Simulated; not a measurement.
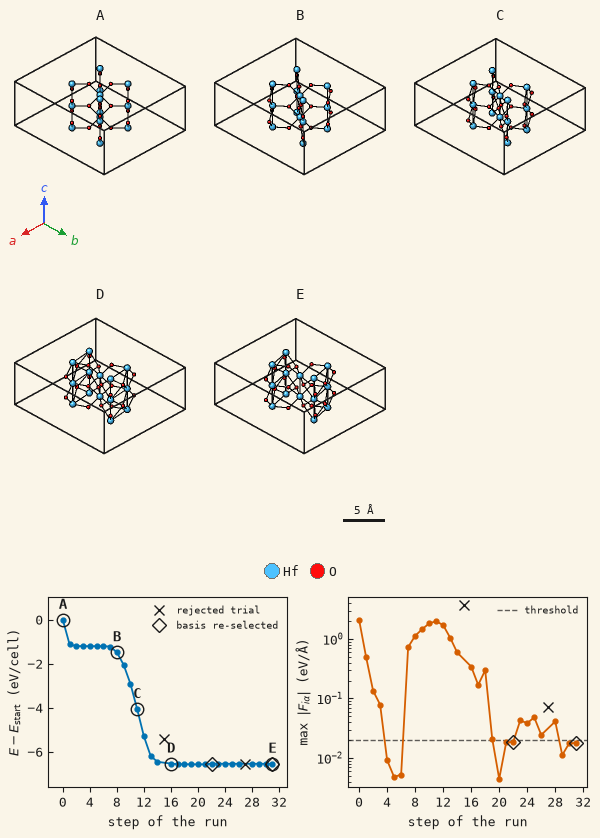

Frames of a relaxation of a wire of composition HfO$_{2}$, marked on the history of the run. Style: ball-and-stick. Shown: the 2 repeat of the cell, with the vacuum cut short (origin shifted), from a free direction.

Case: wire along [0 0 1], 15 atoms a period.

All numbers below come from an electronic-structure code, DFT PBEsol, scalar-relativistic, plane waves, PAW.

Input
```yaml
crystal:
  lattice:
    - [15.7, 0.0, 0.0]
    - [0.0, 16.0, 0.0]
    - [0.0, 0.0, 3.2097164526]
  atoms:
    - { symbol: Hf, position: [0.5, 0.5, 0.0] }
    - { symbol: Hf, position: [0.3461743691, 0.3490585997, 0.5] }
    - { symbol: Hf, position: [0.3461743691, 0.6509414003, 0.5] }
    - { symbol: Hf, position: [0.6538256309, 0.3490585997, 0.5] }
    - { symbol: Hf, position: [0.6538256309, 0.6509414003, 0.5] }
    - { symbol: O, position: [0.5599827367, 0.4411419396, 0.5] }
    - { symbol: O, position: [0.2861916324, 0.2902005393, 0.0] }
    - { symbol: O, position: [0.2861916324, 0.5920833399, 0.0] }
    - { symbol: O, position: [0.5938428942, 0.2902005393, 0.0] }
    - { symbol: O, position: [0.5938428942, 0.5920833399, 0.0] }
    - { symbol: O, position: [0.4061571058, 0.4079166601, 0.0] }
    - { symbol: O, position: [0.4061571058, 0.7097994607, 0.0] }
    - { symbol: O, position: [0.7138083676, 0.4079166601, 0.0] }
    - { symbol: O, position: [0.7138083676, 0.7097994607, 0.0] }
    - { symbol: O, position: [0.4400172633, 0.5588580604, 0.5] }
basis:
  ecutwfc: 420
kpoints:
  mp_grid: { grid: [1, 1, 10] }
hamiltonian:
  xc: pbesol
scf:
  occupations: { method: gaussian, width: 0.05 }
output:
  forces: true
  stress: true
  eigenvalues: true
  populations: true
  write_density: true
  write_potential: true
  elf: true
  volumetric_format: npy
relax:
  adjacent_minimum: "off"
  f_tol: 0.02
  max_steps: 45
  cell: { fix: [a, b, alpha, beta, gamma], stress_tol: 0.03 }
```

Run as
```bash
dft run input.yaml --threads 4 --pin off --max-ram 11264MiB --backend cpu --events-out ev --progress --plain --runs-dir out
```

What happens along the run?

After 27 accepted moves (31 points after the start) the energy has fallen by 6.537 eV per cell of the calculation. Largest force component: 2.1 eV/Å at the start, 0.018 eV/Å at the end. The line search rejected the trial steps at points 15, 27 of the run, counted from 0. The SCF was repeated twice at an unchanged geometry on a basis and grid sized afresh for the cell, which shifted the energy by 30.0 meV per cell of the calculation at most. The largest moves relative to the structure's centre, 1.98 Å, are those of O7 and O14. By element the largest moves are O 1.98 Å, Hf 1.79 Å. Along the periodic axis the drawn cell goes c 6.419 → 6.056 Å (−5.7 %). Among the contacts that change: Hf2–O9 4.311 → 2.365 Å, Hf2–Hf4 4.830 → 3.212 Å, Hf1–Hf1 3.210 → 3.028 Å, Hf3–O8 2.085 → 1.936 Å. New near contacts form: Hf2–Hf4 (4.83 → 3.21 Å), Hf2–O9 (4.31 → 2.37 Å), Hf3–Hf5 (4.83 → 3.21 Å), Hf5–O12 (4.31 → 2.37 Å). Among the angles between lasting bonds that change: O7–Hf2–O11 180.0° → 147.7°, O11–Hf2–O11 100.6° → 88.2°, Hf2–O11–Hf2 100.6° → 88.2°. The run took 9.7 min on 4 threads of Arm Neoverse V2 (shared host), peak memory 2.2 GiB. Energy changes below include the shifts from bases selected anew. From step 0 to 8: O atoms move most (0.42 Å), energy −1.474 eV per cell of the calculation. From step 8 to 11: Hf atoms move most (0.57 Å), energy −2.583 eV per cell of the calculation. From step 11 to 16: O atoms move most (0.55 Å), energy −2.473 eV per cell of the calculation. From step 16 to 31: O atoms move most (0.61 Å), energy −6.7 meV per cell of the calculation.

```tsv
step	E − E(0), meV/atom	largest force component, eV/Å	note
0	0.00	2.0923	
1	-74.45	0.4954	
2	-79.40	0.1342	
3	-79.53	0.0788	
4	-79.73	0.0092	
5	-79.72	0.0048	
6	-79.72	0.0053	
7	-80.71	0.7306	
8	-98.27	1.1296	
9	-136.33	1.4615	
10	-193.38	1.8241	
11	-270.46	1.9920	
12	-353.00	1.7064	
13	-412.43	1.0493	
14	-429.73	0.5928	
16	-435.32	0.3433	
17	-436.94	0.1691	
18	-437.11	0.2976	
19	-437.42	0.0211	
20	-437.45	0.0045	
21	-437.49	0.0183	
22	-435.49	0.0186	same geometry, new basis
23	-435.60	0.0427	
24	-435.66	0.0385	
25	-435.77	0.0481	
27	-435.73	0.0727	rejected
28	-435.78	0.0411	
29	-435.82	0.0112	
30	-435.84	0.0177	
31	-435.77	0.0178	same geometry, new basis
```
